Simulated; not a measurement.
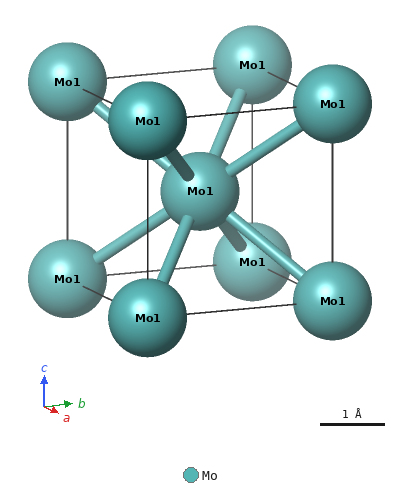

*The input geometry (ball-and-stick view of the cell 2 times as large as that of the calculation, set on its symmetry axes, seen slightly off an axis; atoms are numbered from 1 in the order of the input).*

Near neighbours in the crystal (not all of them lie inside the picture): Mo has 8 Mo at 2.74 Å.

**Single-point calculation, with input and output: Mo**

The run: single-point calculation of Mo (1 atom in the cell). Method and program: DFT PBEsol, scalar-relativistic, plane waves, PAW, no spin polarisation.

The structure derives from a Materials Project entry. Figures and captions count atoms from 1; the log counts them from 0 in places.

**Log**
```
Engine: dft, x86_64-unknown-linux-gnu
Pseudopotentials: kind: paw
Pseudopotential: Mo, paw, valence charge 14, recommended cutoff 420 eV (normal), Mo.paw
Functional definition: PBEsol
  exchange = pbesol_x
  correlation = pbesol_c
Crystal: 1 atoms, lattice volume = 15.892 Å³
Basis set: ecut = 420 eV, 321 PW (Γ), exchange–correlation on 40×40×40 points (8 copies of the dense FFT grid, shifted against one another)
Bands: 11, of which v1, the nominal top of the filled ones, is band 7 counted from 1 (6 counted from 0)
Symmetry: 48 space group operations
Space group: Im-3m (ITA 229), of the structure as read, at distance tolerance 2.5e-5 Å
k-points: 29 of 512
Non-local potential: Mo, projectors of the file, l = 0: 3, l = 1: 2, l = 2: 2, l = 3: 1
PAW form: soft (Blöchl's): semilocal exchange-correlation on the pseudo side does not see the compensation charge
PAW frozen core: Mo, regenerated for the run's functional, and the local potential with it (the file was generated under x = pbe(κ = 0.804, μ = 0.2195149727645171), c = pbe(β = 0.06672455060314922))
PAW one-centre angular grid: Mo, 590 points (default); XC on 64 Gauss nodes
Initial density: superposition of atomic densities (neutral atoms: chi_scale 0, normalization atom), corrected by the library's trained network
Initial wavefunctions: pseudopotential atomic-orbital guess
Functional: x = pbesol(κ = 0.804, μ = 0.12345679012345678), c = pbesol(β = 0.046)
SCF iter   1: F=—  HF=-4897.434963 eV  |F-HF|=—  |Δ(HF+E_count)|=         —  Δρ=6.28e-3  dr2=5.37e-3  ethr=1.77e-3  ⟨swp⟩=5.0  Hψ=1853  notcnv=0
preconditioner: auto → none  [insulator: Δε(μ)=0.165 eV  Ē_g=8.195 eV  σ=0.100 eV  W_gap=0.56  n_scr=0 (ndim 8)  ℏωp=22.8 eV  f_vac=0.000  D(μ)=0.83/eV (n_scr^D=12)  ε∞_Penn≈8.8]
SCF iter   2: F=—  HF=-4897.433077 eV  |F-HF|=—  |Δ(HF+E_count)|=   1.89e-3  Δρ=2.08e-3  dr2=2.04e-4  ethr=3.83e-5  ⟨swp⟩=2.2  Hψ=682  notcnv=0
SCF iter   3: F=—  HF=-4897.433048 eV  |F-HF|=—  |Δ(HF+E_count)|=   2.91e-5  Δρ=9.03e-4  dr2=3.65e-5  ethr=1.46e-6  ⟨swp⟩=2.0  Hψ=510  notcnv=0
SCF iter   4: F=—  HF=-4897.433048 eV  |F-HF|=—  |Δ(HF+E_count)|=   8.53e-8  Δρ=4.54e-5  dr2=9.50e-8  ethr=2.60e-7  ⟨swp⟩=2.0  Hψ=491  notcnv=0
iter 5 did not close the SCF: its close was put off for the readings that it lacked (scf_convergence_deferred on its scf_iter line)
SCF iter   5: F=-4897.433048 eV  HF=-4897.433048 eV  |F-HF|=1.17e-9  |Δ(HF+E_count)|=   8.72e-8  Δρ=8.66e-6  dr2=2.75e-9  ethr=6.79e-10  ⟨swp⟩=2.2  Hψ=492  notcnv=0
SCF iter   6: F=-4897.433048 eV  HF=-4897.433048 eV  |F-HF|=1.27e-11  |Δ(HF+E_count)|=  6.73e-10  Δρ=1.34e-6  dr2=4.59e-11  ethr=1.96e-11  ⟨swp⟩=1.7  Hψ=1005  notcnv=0
SCF 1 converged in 6 iterations: F = -4897.433048 eV  dr2 = 4.59e-11
  greatest PAW one-centre occupation: 0.999 electrons in one spin orbital (limit 2), on the Mo atom at site 0 (counted from 0), in its partial waves of l = 0
```

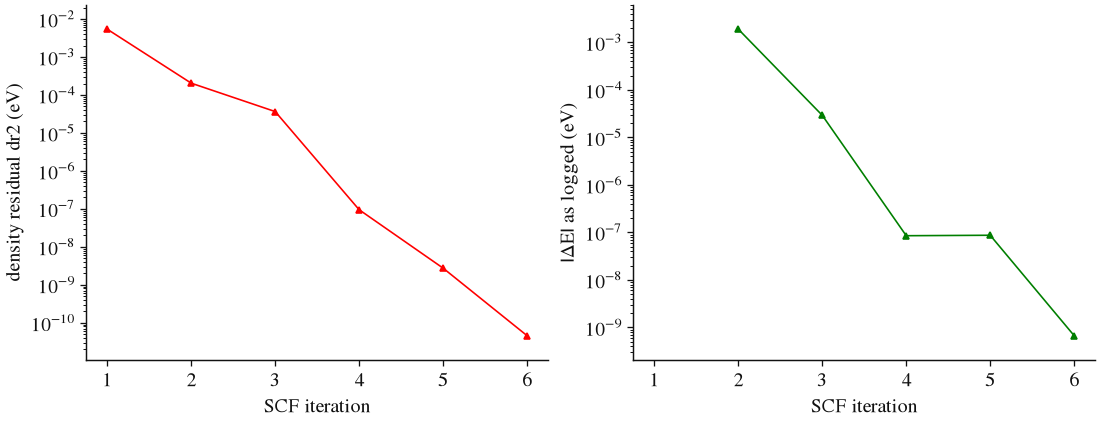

*Convergence of the self-consistent field: density residual dr2 and size of the energy change against the SCF iteration.*

The residual falls at every step.

```
SCF converged after 6 iterations
Free energy (F): -4897.433048 eV
Harris-Foulkes:  -4897.433048 eV  (|F-HF|=1.27e-11)
Internal energy: -4897.428849 eV  (E = F + TS)
E sigma→0 (E₀):  -4897.430948 eV
Entropy (-TS):   -0.004199 eV (-4.199 meV/atom)
Fermi energy:    20.430038 eV
--- Per-component energies (eV) ---
  E_band       = -61.790159
  E_kinetic    = 439.966885
  E_local      = -796.608207  (includes V_loc(G=0)·N_el)
  E_nonlocal   = 144.234132
  E_hartree    = 261.816583
  E_xc         = -182.141557
  E_vxc        = -228.119460  (∫ρ·V_xc dr)
  E_paw        = -3143.637327  (= ΣΔE_a)
  E_vpaw       = -144.896779  (= ΣTr[D̂ρ^β])
  E_aug_tail   = 0.000038  (compensation charges beyond the density's cutoff)
  E_ewald      = -1621.268696
  E_core_change = 0.209299  (= ΣΔE_core)
  E_smearing   = -0.004199  (= −TS)
  E_closure    = 0.000000  (closes the sum)
  Σ components = -4897.433048   (vs F -4897.433048, Δ=0.00e0)
--- Forces (eV/Å), atoms counted from 1 ---
  atom   1  Mo    -0.00000000     0.00000000     0.00000000
  max |Σ_I F_I| component: 6.37e-32 eV/Å
--- Stress (GPa, compression-positive) ---
       -8.751113      -0.000000       0.000000
       -0.000000      -8.751113       0.000000
       -0.000000      -0.000000      -8.751113
  P = ⅓ Tr σ = -8.7511 GPa (-87.511 kbar)
--- Band table (eV; the first three rows and the last of 29) ---
  k-point 0: bands = ["-40.6400", "-13.9558", "-13.9558", "-13.9558", "13.3511", "19.2278", "19.2278", "19.2278", "22.1758", "22.1758", "35.2138"]
  k-point 1: bands = ["-40.6042", "-14.1637", "-14.0203", "-13.9573", "14.0003", "18.8729", "19.1395", "19.8565", "21.7554", "22.1951", "35.6119"]
  k-point 2: bands = ["-40.5168", "-14.6474", "-14.1732", "-13.9609", "15.3130", "18.1209", "19.0128", "21.6004", "21.6639", "22.3352", "35.1806"]
  k-point 28: bands = ["-40.2157", "-14.8793", "-14.8793", "-14.8793", "15.2288", "15.2288", "24.4706", "24.4706", "24.4706", "29.4477", "29.4477"]
```

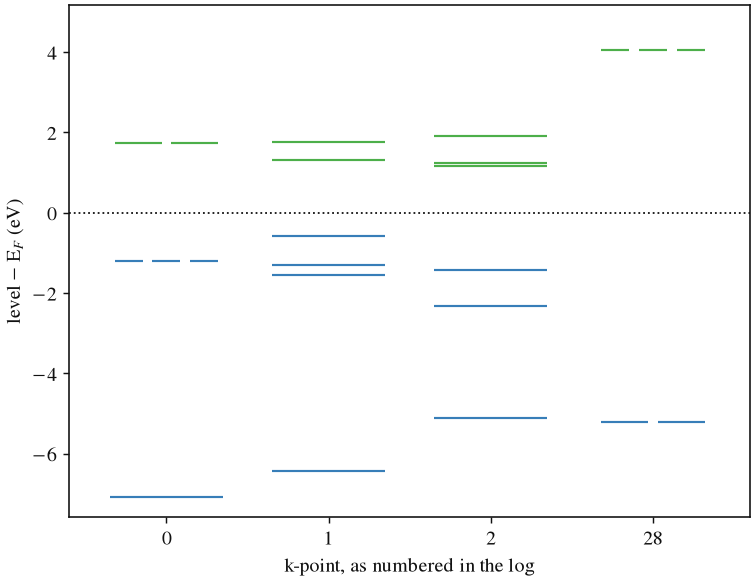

*Kohn–Sham levels near the Fermi level (dotted) at the few k-points that the log prints; levels within 0.02 eV of each other stand side by side.*

The system is metallic on the full mesh.

This output came from the following input.

**Input file**
```yaml
crystal:
  lattice:
    - [-1.58380897, 1.58380897, 1.58380897]
    - [1.58380897, -1.58380897, 1.58380897]
    - [1.58380897, 1.58380897, -1.58380897]
  atoms:
    - { symbol: Mo, position: [0.0, 0.0, 0.0] }
basis:
  ecutwfc: 420
kpoints:
  mp_grid: { grid: [8, 8, 8] }
hamiltonian:
  xc: pbesol
scf:
  occupations: { method: gaussian, width: 0.1 }
output:
  forces: true
  stress: true
  eigenvalues: true
```

Run as:
```bash
dft run input.yaml --threads 4 --pin off --max-ram 8192MiB --backend cpu --events-out ev --progress --plain --runs-dir out
```

**Results in brief**

- outcome: converged
- space group (tolerance 0.01 Å): Im-3m (229)
- electrons treated: 14
- free energy: −4897.4330 eV
- Fermi energy: 20.430 eV
- gap on the k-point mesh: none (metallic)
- pressure: −8.75 GPa
- largest force (length of the vector): under 0.001 eV/Å
- hardware: 4 threads of AMD EPYC (Zen 3), 64 GiB of memory available, shared host
- wall time: 0.71 s (CPU time 0.79 s)
- peak memory: 0.32 GiB

**Notes**

The cell is under a tension of 8.8 GPa at this level, so it is not at its volume of zero pressure.
